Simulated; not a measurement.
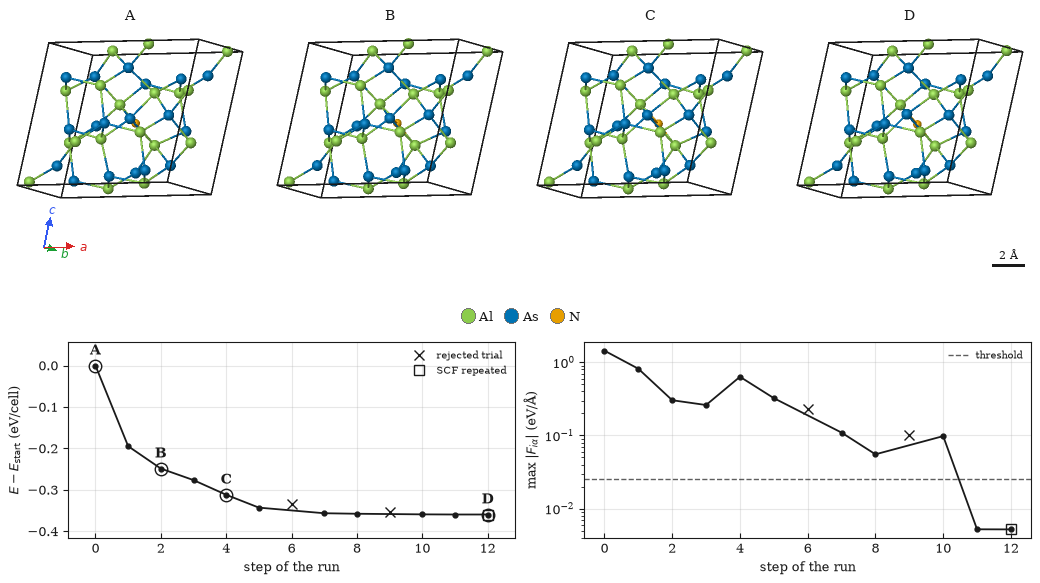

Frames of a relaxation of a defect cell of composition Al$_{18}$As$_{18}$N (cell charge −1), marked on the history of the run. A ball-and-stick model of the cell of the calculation (origin shifted), seen from a free direction.

Case: N interstitial, charge -1, atoms relaxed at the host's cell.

Computed with an electronic-structure code, DFT PBE, scalar-relativistic, plane waves, PAW. Set-up: plane-wave cutoff 420 eV; k-point mesh 2 × 2 × 2; occupations gaussian; smearing width 0.01 eV; mesh shifted by (0.5, 0.5, 0.5); no spin polarisation; atoms relaxed in a fixed cell; force threshold 0.025 eV/Å; at most 45 steps.

> What happens along the run?

The largest move is that of an As atom, 0.41 Å along [−2 1 2]. Largest moves by element: As 0.41 Å, N 0.17 Å, Al 0.12 Å. The cell doesn't change. Among the contacts that change: Al–As 2.955 → 2.543 Å, Al–As 2.978 → 3.169 Å, As–N 1.824 → 1.903 Å, Al–N 1.866 → 1.796 Å. Bond angles that change, for instance: Al–N–As 107.7° → 85.8°, As–Al–As 96.5° → 109.3°, Al–N–Al 144.7° → 156.2°. The energy falls by 0.359 eV per cell of the calculation in 9 accepted moves (12 points after the start). The largest force component goes from 1.4 to 0.0052 eV/Å. The line search rejected the trial steps at points 6, 9 of the run, counted from 0. 1 step only repeated the SCF at the same geometry. Cost: 3.2 min on 4 threads of Intel(R) Xeon(R) 6975P-C (Granite Rapids) (shared host), peak memory 3.3 GiB. From step 0 to 2: the N atom moves most (0.18 Å), energy −0.249 eV per cell of the calculation. From step 2 to 4: an As atom moves most (0.27 Å), energy −63.2 meV per cell of the calculation. From step 4 to 12: the N atom moves most (0.12 Å), energy −47.6 meV per cell of the calculation.

Limits of the set-up: the cell is charged, on a uniform background, and energies carry no finite-size correction.
